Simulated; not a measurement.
# Calculations on CdAg

**1. Relaxation**

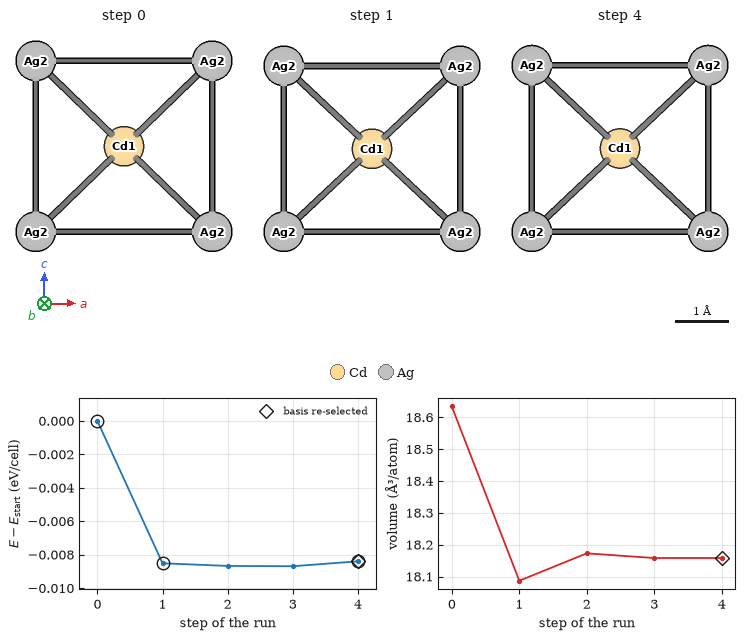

Frames of a relaxation of a crystal of CdAg (set up in P4/mmm), marked on the history of the run. A ball-and-stick model of the cell of the calculation, seen along the b axis.

Case: biaxial strain in the a-b plane of +2.0 %; c and atoms relaxed.

All numbers below come from an electronic-structure code, DFT PBEsol, scalar-relativistic, plane waves, PAW.

Input file:
```yaml
crystal:
  lattice:
    - [3.3759379079, 0.0, 0.0]
    - [0.0, 3.3759379079, 0.0]
    - [0.0, 0.0, 3.2700261304]
  atoms:
    - { symbol: Cd, position: [0.5, 0.5, 0.5] }
    - { symbol: Ag, position: [0.0, 0.0, 0.0] }
basis:
  ecutwfc: 420
kpoints:
  mp_grid: { grid: [16, 16, 16] }
hamiltonian:
  xc: pbesol
scf:
  occupations: { method: gaussian, width: 0.1 }
output:
  forces: true
  stress: true
  eigenvalues: true
  write_density: true
  write_potential: true
  elf: true
  volumetric_format: npy
relax:
  adjacent_minimum: "off"
  f_tol: 0.008
  max_steps: 40
  cell: { stress_tol: 0.015, fix: [a, b, gamma] }
```

Run as
```bash
dft run input.yaml --threads 1 --pin off --max-ram 2560MiB --backend cpu --events-out ev --progress --plain --runs-dir out
```

Question: What happens along the run?

Answer: Over 3 accepted moves (4 points after the start) the energy falls by 8.4 meV per cell of the calculation. All forces vanish by symmetry, so only the cell relaxes. The pressure goes from −2.56 to −0.23 GPa. The SCF was repeated once at an unchanged geometry on a basis and grid sized afresh for the cell, which shifted the energy by 0.3 meV per cell of the calculation at most. The atoms keep their places relative to the cell (all moves are under 0.005 Å). The drawn cell changes as follows: a = b unchanged at 3.376 Å, c 3.270 → 3.187 Å (−2.6 %); the volume changes by −2.6 %. Near-neighbour distances that change, for instance: Cd1–Cd1 3.270 → 3.187 Å, Ag2–Ag2 3.270 → 3.187 Å, Cd1–Ag2 2.893 → 2.870 Å. The space group stays P4/mmm (No. 123). Cost: 79 s on 1 thread of Intel(R) Xeon(R) Platinum 8259CL CPU @ 2.50GHz (Skylake/Cascade Lake) (shared host), peak memory 0.63 GiB. From step 0 to 1: volume −2.9 %, energy −8.5 meV per cell of the calculation. From step 1 to 4: volume +0.4 %, energy +0.1 meV per cell of the calculation.

**2. Relaxation**

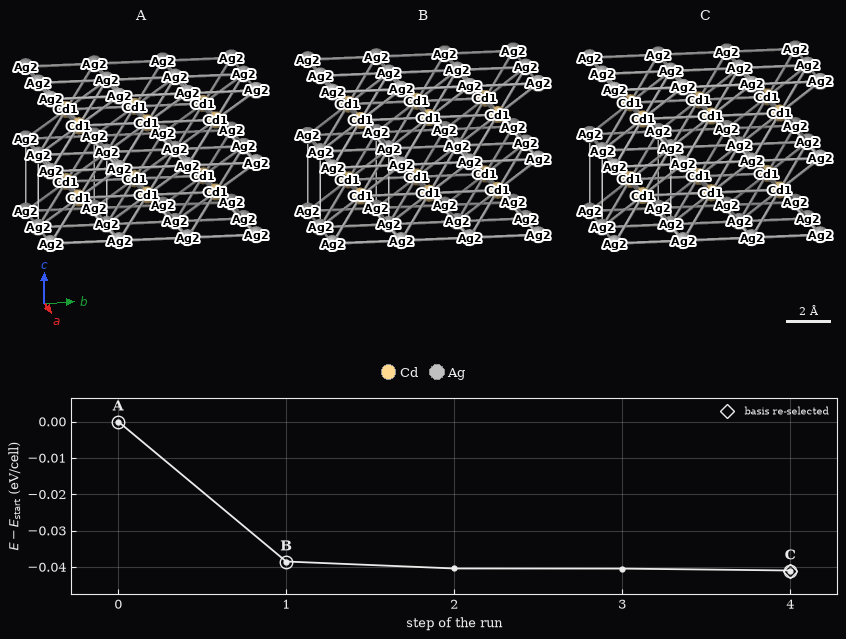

Frames of a relaxation of solid CdAg (set up in P4/mmm), marked on the history of the run. Style: ball-and-stick. Shown: the cell of the calculation, repeated 2 × 3 × 2 with one cell outlined, slightly off an axis.

Case: biaxial strain in the a-b plane of -4.0 %; c and atoms relaxed.

Method: DFT PBEsol, scalar-relativistic, plane waves, PAW.

The input:
```yaml
crystal:
  lattice:
    - [3.1773533251, 0.0, 0.0]
    - [0.0, 3.1773533251, 0.0]
    - [0.0, 0.0, 3.3891768801]
  atoms:
    - { symbol: Cd, position: [0.5, 0.5, 0.5] }
    - { symbol: Ag, position: [0.0, 0.0, 0.0] }
basis:
  ecutwfc: 420
kpoints:
  mp_grid: { grid: [16, 16, 16] }
hamiltonian:
  xc: pbesol
scf:
  occupations: { method: gaussian, width: 0.1 }
output:
  forces: true
  stress: true
  eigenvalues: true
relax:
  adjacent_minimum: "off"
  f_tol: 0.008
  max_steps: 40
  cell: { stress_tol: 0.015, fix: [a, b, gamma] }
```

Command:
```bash
dft run input.yaml --threads 1 --pin off --max-ram 2560MiB --backend cpu --events-out ev --progress --plain --runs-dir out
```

Q: What happens along the run?

A: The atoms keep their places relative to the cell (all moves are under 0.005 Å). Cell: a = b unchanged at 3.177 Å, c 3.389 → 3.600 Å (+6.2 %). Volume +6.2 %. Some distances before and after: Cd1–Ag2 2.814 → 2.879 Å. The space group stays P4/mmm (No. 123). The energy falls by 41.0 meV per cell of the calculation in 3 accepted moves (4 points after the start). All forces vanish by symmetry, so only the cell relaxes. Pressure: 6.46 GPa at the start and −0.32 GPa at the end. The SCF was repeated once at an unchanged geometry on a basis and grid sized afresh for the cell, which shifted the energy by 0.5 meV per cell of the calculation at most. Cost: 75 s on 1 thread of Intel(R) Xeon(R) Platinum 8259CL CPU @ 2.50GHz (Skylake/Cascade Lake), on a shared host, peak memory 0.7 GiB. From step 0 to 1: volume +4.9 %, energy −38.5 meV per cell of the calculation. From step 1 to 4: volume +1.3 %, energy −2.5 meV per cell of the calculation.

```
step  E − E(0), meV/atom  pressure, GPa  volume, Å³/atom                      note
   0                0.00           6.46           17.108                          
   1              -19.25           0.96           17.941                          
   2              -20.20          -0.43           18.194                          
   3              -20.22          -0.31           18.172                          
   4              -20.48          -0.32           18.172  same geometry, new basis
```

**3. A change**

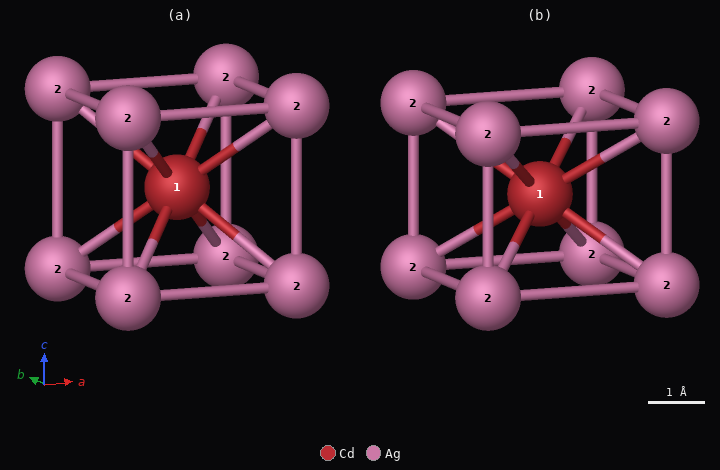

Left: crystalline CdAg (set up in Pm-3m). Right: the same structure after one change, at the same scale. Style: ball-and-stick. Shown: the cell of the calculation, slightly off an axis.

Level of theory: DFT PBEsol, scalar-relativistic, plane waves, PAW. Settings: plane-wave cutoff 420 eV; k-point mesh 16 × 16 × 16; occupations gaussian; smearing width 0.1 eV; no spin polarisation.

What was changed?

Answer. Biaxial strain in the a–b plane, +6.0 %, is applied. The c axis and the atoms are relaxed.

How do the computed properties respond?

Answer. It costs 14.9 meV per atom. Pressure: −0.1 GPa before, −1.8 GPa after. The principal stresses (compression positive) are 0.0 GPa along c and −2.8 GPa across it. Cell: a = b 3.310 → 3.508 Å (+6.0 %), c 3.310 → 3.018 Å (−8.8 %). Volume +2.5 %. No atom moves by more than 0.005 Å relative to the cell. Some distances before and after: Cd–Cd 3.310 → 3.018 to 3.508 Å, Ag–Ag 3.310 → 3.018 to 3.508 Å, Ag–Cd 2.866 → 2.904 Å. The space group (tolerance 0.01 Å) goes from Pm-3m (No. 221) to P4/mmm (No. 123).
